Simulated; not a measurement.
Read the following structure.

```cif
data_structure
_symmetry_space_group_name_H-M 'P 1'
_symmetry_Int_Tables_number 1
_cell_length_a 8.0267
_cell_length_b 5.6757
_cell_length_c 26.9444
_cell_angle_alpha 90.000
_cell_angle_beta 90.000
_cell_angle_gamma 90.000
_cell_volume 1227.52
loop_
_atom_site_label
_atom_site_type_symbol
_atom_site_fract_x
_atom_site_fract_y
_atom_site_fract_z
_atom_site_occupancy
Ga1 Ga 0.25000 0.50000 0.34008 1
Ga2 Ga 0.75000 0.50000 0.34008 1
As1 As 0.50000 0.25000 0.34008 1
As2 As 0.00000 0.25000 0.34008 1
Ga3 Ga 0.50000 0.00000 0.41455 1
Ga4 Ga 0.00000 0.00000 0.41455 1
As3 As 0.75000 0.75000 0.41455 1
As4 As 0.25000 0.75000 0.41455 1
Ga5 Ga 0.74988 0.50304 0.48886 1
Ga6 Ga 0.24979 0.49545 0.48742 1
As5 As 0.99893 0.24942 0.48890 1
As6 As 0.50076 0.24960 0.48887 1
Ga7 Ga 0.00013 0.01200 0.56551 1
Ga8 Ga 0.49957 0.01196 0.56541 1
As7 As 0.24983 0.76156 0.55894 1
As8 As 0.74986 0.76460 0.56165 1
H1 H 0.24999 0.66131 0.29255 1
H2 H 0.75000 0.66210 0.29268 1
H3 H 0.49967 0.09069 0.29488 1
H4 H 0.00032 0.09060 0.29489 1
H5 H 0.01148 0.16949 0.61345 1
H6 H 0.48780 0.16941 0.61335 1
H7 H 0.25007 0.60565 0.60492 1
H8 H 0.74966 0.61582 0.60962 1
N1 N 0.74895 0.40117 0.67023 1
H9 H 0.74719 0.43468 0.70745 1
H10 H 0.64703 0.30012 0.66187 1
H11 H 0.85150 0.30001 0.66272 1
```

### Summarise the structure in words.

Chemical formula Ga8As8H11N. There are 28 atoms in the cell: 8 Ga, 8 As, 11 H, 1 N. Each N atom is coordinated by three H in a trigonal pyramidal arrangement at 1.02 Å.

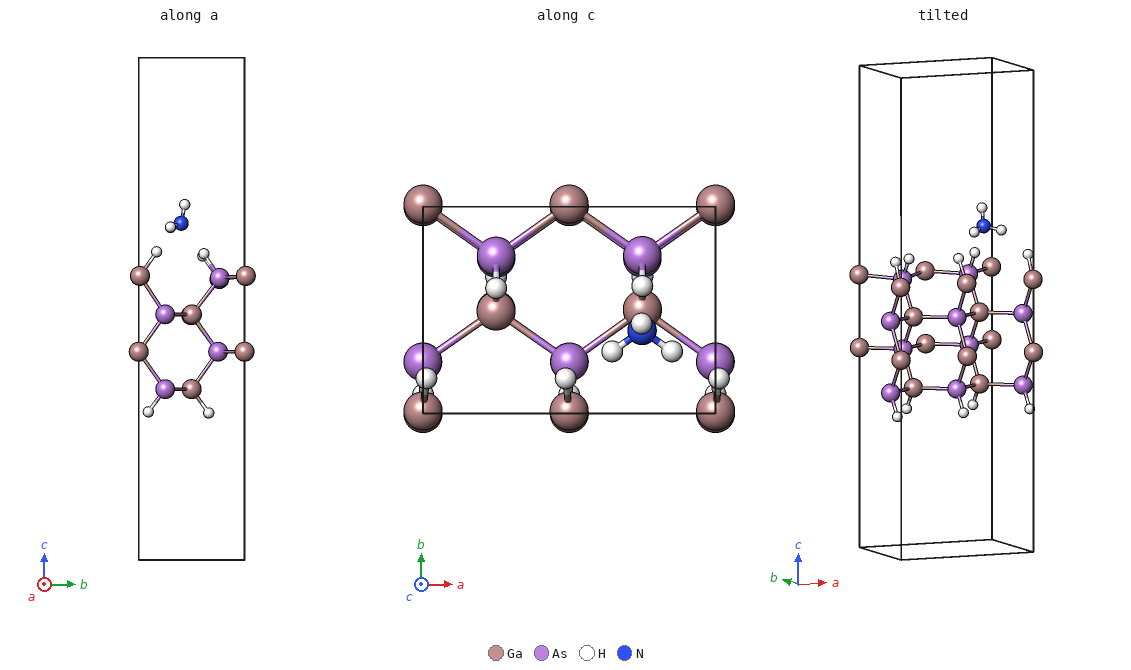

Shown here is a ball-and-stick view of the crystal, taken along the a axis, along the c axis and slightly off an axis. The edges of the simulation cell are marked. Colours: gallium pink, arsenic purple, hydrogen white, nitrogen blue.

Origin of the cell: a structure based on an entry of the Crystallography Open Database, from which, or from its relaxed cell, a slab was cut and an adsorbate added. The atoms were relaxed in a fixed cell with the program, DFT PBE+D3(BJ), scalar-relativistic, plane waves, PAW, but for eight held in place.

Run time: the PBE+D3(BJ) relaxation behind this (28 atoms in its input) took 9.1 min of wall time on 4 threads of Arm Neoverse V2, with a peak memory of 2.9 GiB. Command: `dft run input.yaml --threads 4 --pin off --max-ram 10240MiB --backend cpu --events-out ev --progress --plain --runs-dir out`. The host was shared, so the time is rough. The program was a development build.
